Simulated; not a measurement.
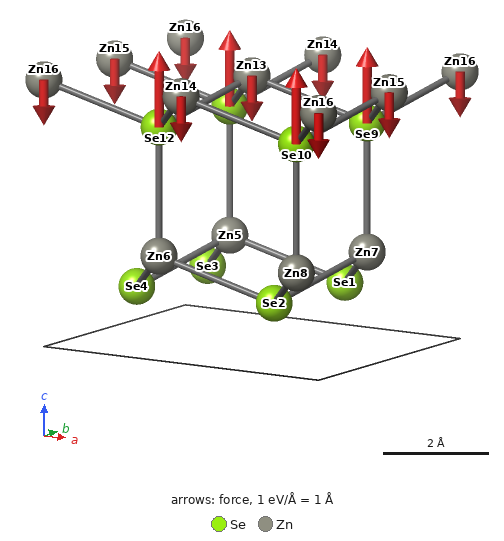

Starting geometry of a slab of composition ZnSe (cut from the F-43m phase) with the computed forces as red arrows. The picture is a ball-and-stick view of the cell of the calculation, outlined in the plane, without the vacuum (origin shifted), seen slightly off an axis.

Case: clean slab, lower planes held. The slab is the (1 1 1) face of ZnSe. 8 atoms are held fixed.

All numbers below come from DFT PBE, scalar-relativistic, plane waves, PAW. (plane-wave cutoff 420 eV; k-point mesh 2 × 2 × 1; occupations gaussian; smearing width 0.05 eV; no spin polarisation; dipole correction; atoms relaxed in a fixed cell; force threshold 0.03 eV/Å; at most 70 steps)

What follows when this structure is relaxed?

It isn't relaxed: the largest force vector, on Se atoms, is 1.47 eV/Å. The final displacements follow the starting forces only in part (cosine between the two patterns 0.69). The largest moves, 1.22 Å, are those of Zn atoms. Largest moves by element: Zn 1.22 Å, Se 0.28 Å. The lattice vectors keep their values. Among the contacts that change: Se–Zn 2.482 → 2.761 Å, Se–Zn 2.482 → 2.435 Å. Among the angles between lasting bonds that change: Zn–Se–Zn 109.5° → 73.9°, Zn–Se–Zn 109.5° → 112.7°, Se–Zn–Se 109.5° → 112.7°. After 13 geometry steps the energy has fallen by 1.640 eV per cell of the calculation. Largest force component left free by the constraints: 1.5 eV/Å at the start, 0.00086 eV/Å at the end. The forces were under the threshold at step 5 (counted from 0), but the run went on from there. Cost: 96 s on 4 threads of Intel(R) Xeon(R) Platinum 8488C (Sapphire Rapids), with other jobs on the host, peak memory 2 GiB.
